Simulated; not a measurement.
**Band-structure calculation of ZrGeSe (part 1 of 2)**

- system: ZrGeSe (6 atoms in the cell)
- method: DFT PBE, spin-orbit coupling, plane waves, PAW

The structure derives from an entry of the Crystallography Open Database.

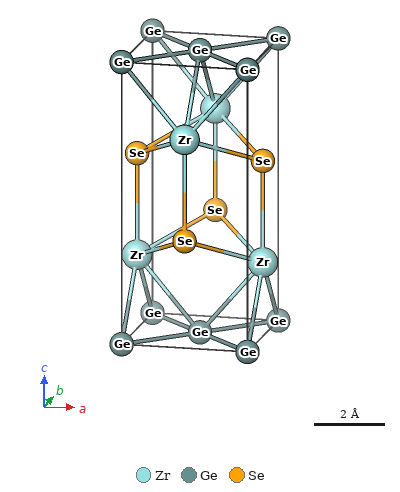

**Figure 1.** The structure (ball-and-stick view of the cell of the calculation, seen slightly off an axis).

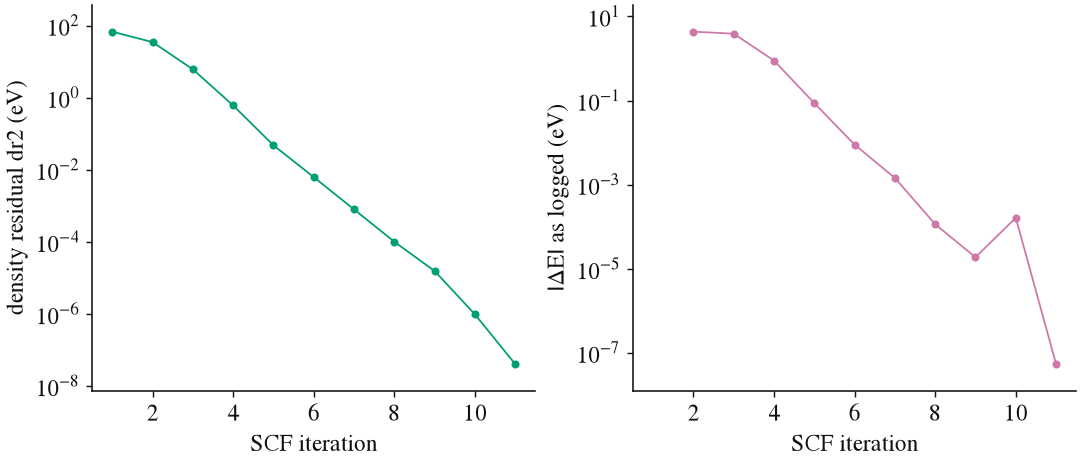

**Figure 2.** Convergence of the self-consistent field: density residual dr2 and size of the energy change against the SCF iteration. The residual falls at every step.

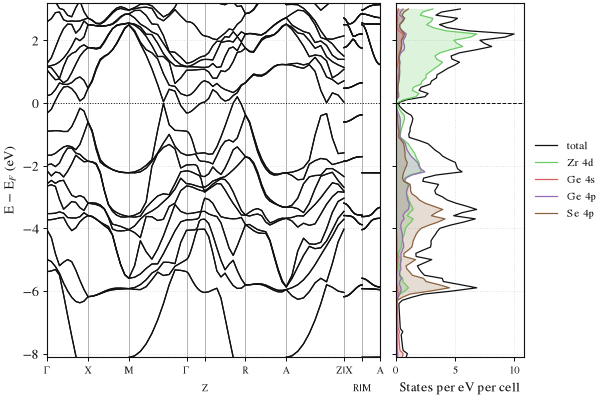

**Figure 3.** Band structure along Γ–X–M–Γ–Z–R–A–Z|X–R|M–A and density of states (projected on Löwdin-orthogonalised atomic shells), with energies from the Fermi level. Bands cross the Fermi level: a metal at this level of theory.

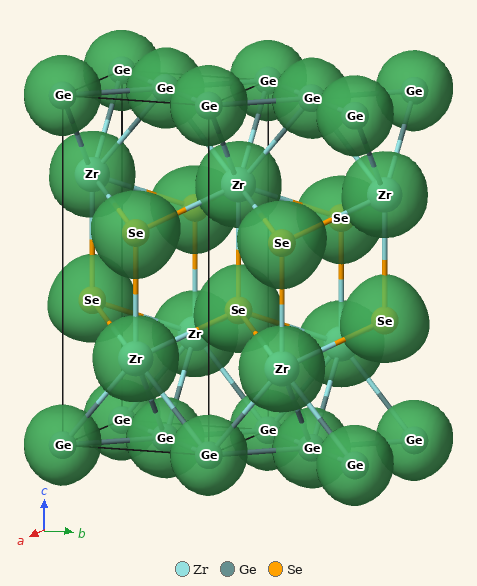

**Figure 4.** Isosurface of the valence pseudo-density at 0.5 e/Å³ (green), seen slightly off an axis. Sticks mark near contacts. The outline is the cell set on symmetry axes. At this value the density breaks into separate islands; it holds about 75 % of the electrons treated as valence (semicore included). It is pinched off along the Ge–Ge (2.64 Å), Zr–Se (2.81 Å), Zr–Ge (2.88 Å) and Zr–Se (3.02 Å) contacts. On the grid the lowest density along these lines, outside the cores, is 0.33 e/Å³ (Ge–Ge, 2.64 Å), 0.29 e/Å³ (Zr–Se, 2.81 Å), 0.27 e/Å³ (Zr–Ge, 2.88 Å) and 0.2 e/Å³ (Zr–Se, 3.02 Å). In a PAW calculation such maps are meaningful between the atoms, not at the nuclei.

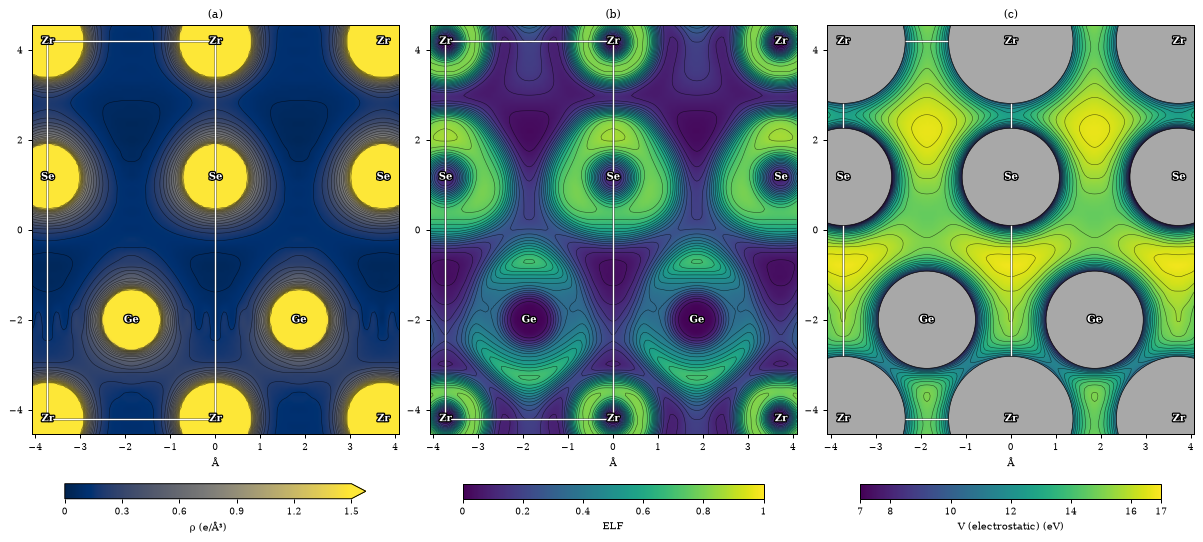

**Figure 5.** (a) valence pseudo-density; (b) electron localisation function; (c) electrostatic potential energy of an electron on the (100) plane of the conventional cell. Grey discs, where drawn, cover atomic cores. Atoms in the plane: Zr, Ge and Se. Zr–Ge (2.88 Å): ρ at the midpoint is about 0.27 e/Å³; the ELF is about 0.40 at the midpoint; no shared electron pair. Zr–Se (3.02 Å): ρ at the midpoint is about 0.22 e/Å³; the ELF is about 0.40 at the midpoint; a polar contact without a shared pair, in a metal. Away from the nuclei the density in this plane falls to 0.04 e/Å³ at its lowest. The strong features right at Zr lie inside the PAW spheres (semicore, d or f shells) and say nothing about bonding. Outside the cores the potential energy rises away from the atoms and is highest about 2.0 Å from the nearest atoms; outside the discs it spans about 9 eV, and its zero is arbitrary.

The input that produced these results follows, with the program's output.

Input file:
```yaml
crystal:
  lattice:
    - [3.7303213203, 0.0, 0.0]
    - [0.0, 3.7303213203, 0.0]
    - [0.0, 0.0, 8.3897986388]
  atoms:
    - { symbol: Zr, position: [0.0, 0.5, 0.2618579152] }
    - { symbol: Zr, position: [0.5, 0.0, 0.7381420848] }
    - { symbol: Ge, position: [0.0, 0.0, 0.0] }
    - { symbol: Ge, position: [0.5, 0.5, 0.0] }
    - { symbol: Se, position: [0.0, 0.5, 0.6214103652] }
    - { symbol: Se, position: [0.5, 0.0, 0.3785896348] }
basis:
  ecutwfc: 420
kpoints:
  mp_grid: { grid: [10, 10, 6] }
  band_path:
    path:
      - [[0.0, 0.0, 0.0], [0.0, 0.5, 0.0], [0.5, 0.5, 0.0], [0.0, 0.0, 0.0], [0.0, 0.0, 0.5], [0.0, 0.5, 0.5], [0.5, 0.5, 0.5], [0.0, 0.0, 0.5]]
      - [[0.0, 0.5, 0.0], [0.0, 0.5, 0.5]]
      - [[0.5, 0.5, 0.0], [0.5, 0.5, 0.5]]
    npoints: 10
hamiltonian:
  xc: pbe
scf:
  occupations: { method: gaussian, width: 0.1 }
output:
  forces: true
  stress: true
  eigenvalues: true
  populations: true
  dos: { projected: true, de: 0.02 }
  bader: false
  write_density: true
  write_potential: true
  elf: true
  volumetric_format: npy
magnetization:
  noncollinear: true
  spin_orbit: true
```

Command:
```bash
dft run input.yaml --threads 2 --pin off --max-ram 5120MiB --backend cpu --events-out ev --progress --plain --runs-dir out
```

Log:
```
Engine: dft, x86_64-unknown-linux-gnu
Pseudopotentials: kind: paw_fr
Pseudopotential: Zr, paw_fr, valence charge 12, recommended cutoff 420 eV (normal), Zr.paw#standard-fr
Pseudopotential: Ge, paw_fr, valence charge 14, recommended cutoff 420 eV (normal), Ge.paw#standard-fr
Pseudopotential: Se, paw_fr, valence charge 16, recommended cutoff 420 eV (normal), Se.paw#standard-fr
Functional definition: PBE
  parameter kappa = 0.804
  parameter beta = 0.06672455060314922
  exchange = pbe_x(kappa = kappa, mu = beta*pi^2/3)
  correlation = pbe_c(beta = beta)
non-collinear run that drives no moment, with spin-orbit: no starting moment large enough to seed its density (crystal.atoms[].spin), no starting occupations that ask for one, no magnetisation constraint and no magnetic field, so the semilocal B_xc is pinned to zero
Crystal: 6 atoms, lattice volume = 116.747 Å³
Basis set: ecut = 420 eV, 2301 PW (Γ), exchange–correlation on 50×50×120 points (8 copies of the dense FFT grid, shifted against one another)
Bands: 102, of which v1, the nominal top of the filled ones, is band 84 counted from 1 (83 counted from 0)
Symmetry: 16 space group operations + 16 with time reversal
Magnetic group: BNS 129.412 (UNI 1072), of the structure as read, at distance tolerance 4.9e-5 Å
k-points: 84 of 600
Projection manifold: j_resolved (fully-relativistic pseudo-atomic orbitals)
Non-local potential: Zr, projectors of the file, l = 0: 3, l = 1: 4, l = 2: 4, l = 3: 4
Non-local potential: Ge, projectors of the file, l = 0: 2, l = 1: 4, l = 2: 6, l = 3: 2
Non-local potential: Se, projectors of the file, l = 0: 2, l = 1: 4, l = 2: 6, l = 3: 2
PAW form: soft (Blöchl's): semilocal exchange-correlation on the pseudo side does not see the compensation charge
PAW one-centre angular grid: Zr, 590 points (default); XC on 64 Gauss nodes
PAW one-centre angular grid: Ge, 590 points (default); XC on 64 Gauss nodes
PAW one-centre angular grid: Se, 590 points (default); XC on 96 Gauss nodes
Initial density: superposition of atomic densities (chi_scale 0.1, normalization cell, long waves kept (reshape's long-wave potential 0.55 eV rms))
Initial wavefunctions: pseudopotential atomic-orbital guess
Functional: x = pbe(κ = 0.804, μ = 0.2195149727645171), c = pbe(β = 0.06672455060314922)
```

Run time: the PBE single point with spin-orbit coupling behind this (6 atoms in its input) took 2.9 min on 2 threads of Intel Xeon Platinum 8488C (Sapphire Rapids), with a peak memory of 2.1 GiB. The host was shared with other jobs. The program was a development build.
